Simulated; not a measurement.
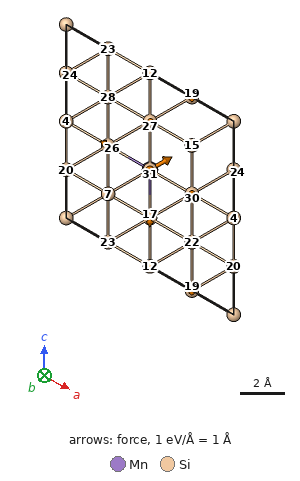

Starting geometry of a defect cell of composition MnSi₃₀ with the computed forces as orange arrows. The picture is a ball-and-stick view of the cell of the calculation (origin shifted), seen along the b axis.

Case: Mn on a Si site beside a Si vacancy, charge +0, atoms relaxed.

Method: DFT PBE, scalar-relativistic, plane waves, PAW. (plane-wave cutoff 420 eV; k-point mesh 2 × 2 × 2; occupations gaussian; smearing width 0.02 eV; mesh shifted by (0.5, 0.5, 0.5); collinear spin; atoms relaxed in a fixed cell; force threshold 0.02 eV/Å; at most 60 steps)

Is this structure relaxed? If not, where do the atoms go?

Answer. It isn't relaxed: the largest force vector, on the Mn atom, is 1.28 eV/Å. The final displacements follow the starting forces only in part (cosine between the two patterns 0.61). The Mn atom moves most: 1.15 Å along [1 1 1]. Largest moves by element: Mn 1.15 Å, Si 0.27 Å. The lattice vectors keep their values. Some distances before and after: Mn–Si 3.868 → 2.739 Å, Mn–Si 2.369 → 2.741 Å, Si–Si 2.369 → 2.425 Å, Si–Si 2.369 → 2.386 Å. New near contacts form: Mn–Si (3.87 → 2.74 Å). Among the angles between lasting bonds that change: Si–Mn–Si 109.5° → 80.0°, Mn–Si–Si 109.5° → 135.6°, Mn–Si–Si 109.5° → 102.6°. Over 7 geometry steps the energy falls by 1.029 eV per cell of the calculation. Largest force component: 0.74 eV/Å at the start, 0.0043 eV/Å at the end. The run took 110 s on 4 threads of Arm Neoverse V2, on a shared host, peak memory 1.6 GiB.
